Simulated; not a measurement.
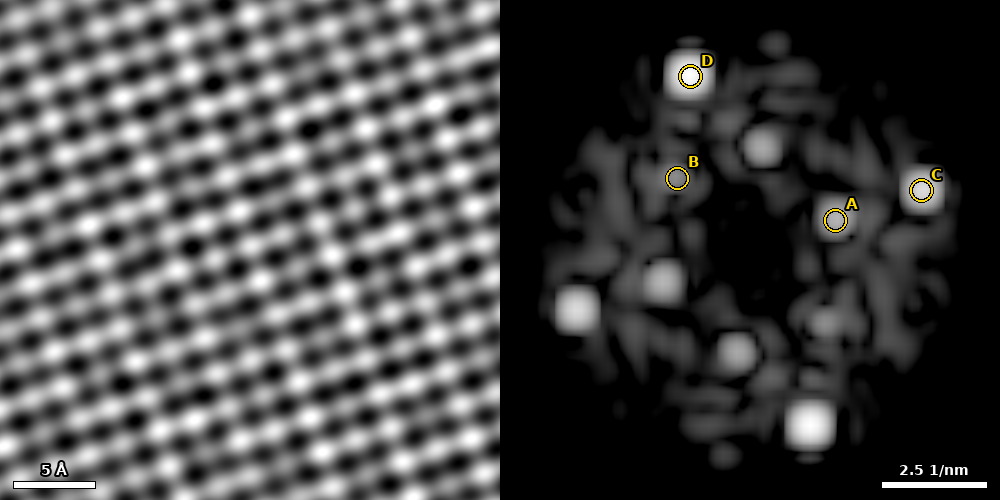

Phase-contrast TEM-like image of a crystal. Simulated in the weak-phase-object approximation with neutral-atom potentials: 300 kV, Cs = 1.20 mm, defocus −583 Å (negative is underfocus), defocus spread 30 Å, aperture 0.49 1/Å. The speckle of an amorphous layer was added.

The right panel is the modulus of the image's Fourier transform on a logarithmic scale.

Question: Which lattice spacings do the marked spots stand for, and what angle do A and B enclose?

Answer: A: 4.6 Å, B: 4.1 Å, C: 2.3 Å, D: 2.3 Å; A and B enclose about 116°.

The crystal is ZrAl$_{2}$ (P6_3/mmc, No. 194) along [101]; the spots are (010), (-1 0 1), (020) and (-2 1 2). Atomic positions: coordinates from a relaxation with DFT PBE, scalar-relativistic, plane waves, PAW.

The PBE cell relaxation behind this (12 atoms in its input) took 2.4 min (wall time) on one thread (processor not recorded). The program was a development build.
